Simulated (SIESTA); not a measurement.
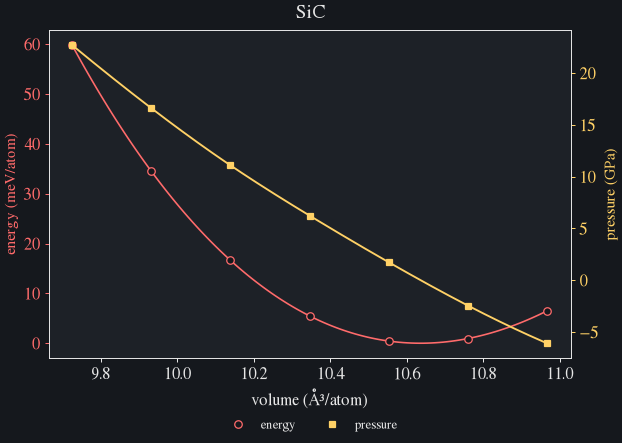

Energy and pressure against volume for SiC, space group F-43m (No. 216).

A third-order Birch–Murnaghan fit gives V0 = 10.64 Å³/atom, B0 = 212 GPa and B′ = 3.9. The energy is 59.77 meV/atom at volume 9.73 Å³/atom and 6.49 meV/atom at 10.97 Å³/atom; the lowest computed point is at volume 10.55 Å³/atom (0.41 meV/atom). The pressure falls from 22.69 GPa at volume 9.73 Å³/atom to −6.08 GPa at 10.97 Å³/atom, and changes sign near 10.64 Å³/atom.

Computed with SIESTA 5.4.2: DFT in numerical atomic orbitals with pseudopotentials, no spin polarisation; energies at scaled volumes of the given cell, shape and fractions fixed, counted from the fit's minimum, third-order Birch-Murnaghan fit. Level: PBE.

- k mesh: 10×10×10
- occupations: Fermi–Dirac
- smearing width: 0.05 eV
- potentials: PseudoDojo 0.4 standard, converted to PSML, two zetas on semicore shells
- program settings: basis DZP, mesh cutoff 500 Ry

Cell as given: a = 3.082 Å, b = 3.082 Å, c = 3.082 Å, α = 60.00°, β = 60.00°, γ = 60.00°; 2 atoms.

Limits of the calculation: mulliken charges mean little with such far-reaching orbitals.

Time and hardware: the PBE equation of state behind this (2 atoms in its input) took 3.3 min of wall time on one thread of AMD EPYC 9R45 (Zen 5). The host was shared with other jobs, which can slow a run.
